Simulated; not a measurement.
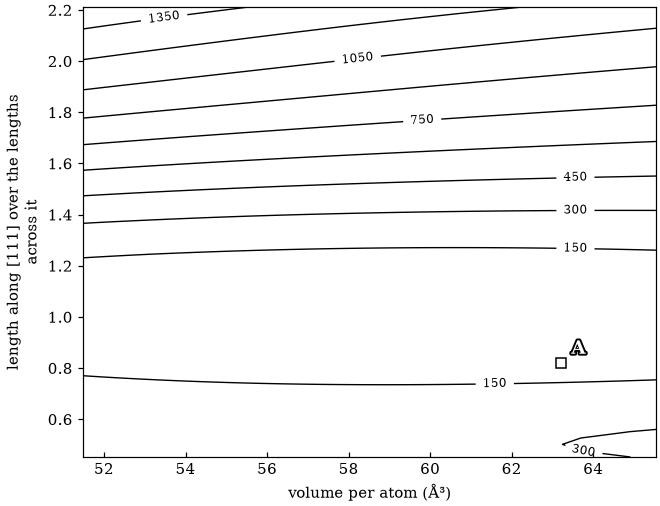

Ba (Fm-3m, No. 225; 1 atom in the cell). 
- The energy is mapped over volume and the cell's shape.
- Coordinates scanned: (1) volume per atom; (2) length along [111] over the lengths across it, relative to the cubic cell.
- Nothing is relaxed (symmetry fixes all fractional coordinates).
- Grid: 7 × 9 points.
- Points are written as (first, second).
- Energies are in meV/atom, from the lowest grid point.
- Method: DFT PBEsol, scalar-relativistic, plane waves, PAW. Settings: cutoff 420 eV, k-mesh 14×14×14, gaussian smearing 0.15 eV, no spin polarisation.

Drawn: contour lines labelled in meV/atom, the point A. Between grid points the surface is interpolated.

Which way does the force act at A, and how strong is it?

Answer. A, at (63.20 Å³, 0.820), is not a stationary point. The computed force is 3.2 meV/atom for each Å³ towards smaller values of volume per atom and 790 meV/atom for each unit towards larger values of the second coordinate.

Time and hardware: the run behind this took 18 min of wall time on one thread of Arm Neoverse N1. Command: `dft run input.yaml --threads 1 --pin off --max-ram 2048MiB --backend cpu --events-out ev --progress --plain --runs-dir out`. The host was shared, and the program was a development build.
